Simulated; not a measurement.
System: diamond-type Ge, space group Fd-3m (No. 227), 2 atoms in the primitive cell, volume scaled by a factor 0.98; cubic a = 5.620 Å. Run without spin-orbit coupling: PBE, built-in PAW, 8×8×8 k mesh, 420 eV cutoff, Fermi-Dirac smearing of 0.05 eV. Run with it: PBE, built-in PAW, 8×8×8 k mesh, 420 eV cutoff, Fermi-Dirac smearing of 0.05 eV. Neither carries moments.

Without spin-orbit coupling the direct gaps are 0.21 eV at Γ and 1.68 eV at L.

### What does spin-orbit coupling change near the gap?

The threefold valence top at Γ (six states with spin) splits into a fourfold level on top and a twofold one 0.30 eV below it, the split-off level. The vertical gap goes from 0.21 to 0.12 eV at Γ and from 1.68 to 1.59 eV at L. A third of the splitting is 0.10 eV, which accounts for the change at Γ: the fourfold level rises by about that much. The smallest gap over all k points computed narrows from 0.22 eV (valence top at Γ, conduction bottom at Γ) to 0.12 eV.

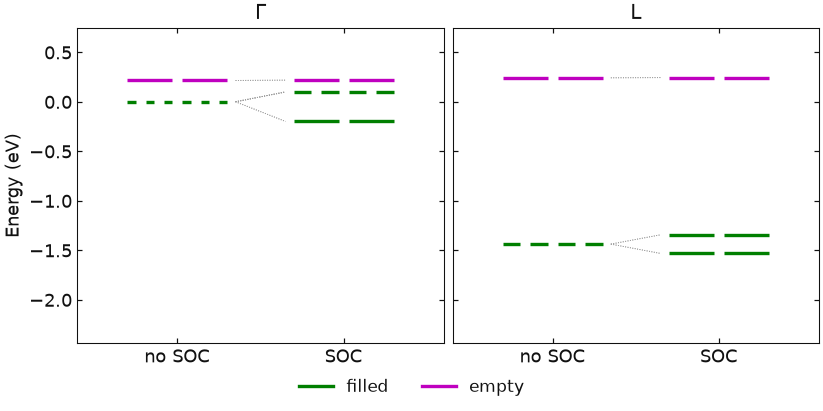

Levels at Γ and L, each bar one state with spin counted. Zero is the valence top without spin-orbit coupling, and the two sets are aligned on the mean of the six top valence states at Γ.

Measured Ge has an indirect gap, with the conduction bottom at L. LDA, GGA and most meta-GGA functionals understate gaps.

Wall time of the runs with 2 atoms in the input: PBE single point, 0.81 s on 2 threads of Arm Neoverse V1; PBE single point with spin-orbit coupling, 13 s on 2 threads of Intel Xeon at 2.5 GHz (Skylake/Cascade Lake). Each time covers all that its run computed. The hosts were shared, so the times are rough. The program was a development build.
